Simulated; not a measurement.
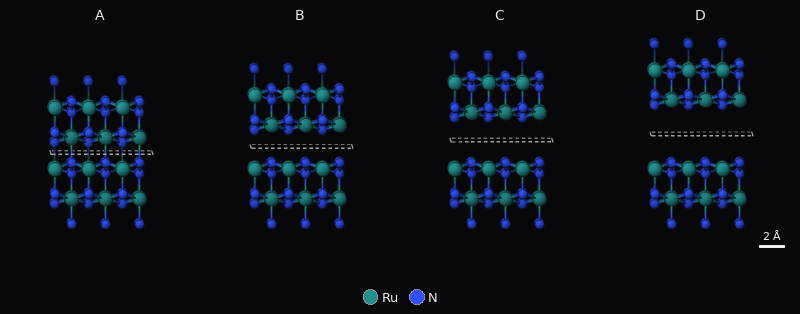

A scan of solid RuN$_{2}$ (Pnnm) along one coordinate. Style: ball-and-stick. Shown: the layers on both sides of the dashed plane, from the side, nearly along that plane.

Theory: DFT PBE, scalar-relativistic, plane waves, PAW. (plane-wave cutoff 420 eV; k-point mesh 17 × 11 × 5; occupations gaussian; smearing width 0.15 eV; no spin polarisation). Energies (free energies at the smearing named) are counted from the relaxed crystal.

> What is being scanned?

The crystal is pulled apart rigidly along the normal of the (0 1 0) plane of the conventional cell, at a cut between a plane of N below and one of N above, 1.56 Å apart. In the frames the opening is 0.00 Å (A), 1.00 Å (B), 2.00 Å (C), 3.00 Å (D). One cut stands in each cell, which starts 9.8 Å high; nothing is relaxed, and the dashed outline marks the cut. Their energies are 0.000 J/m², 2.704 J/m², 3.472 J/m², 3.584 J/m².

Timing: 5 of the runs behind this (PBE single point; inputs of 12 atoms) took 41 to 79 s of wall time each (median 61 s), on 2 threads of Arm Neoverse V1. The hosts were shared, so the times are rough. The program was a development build.
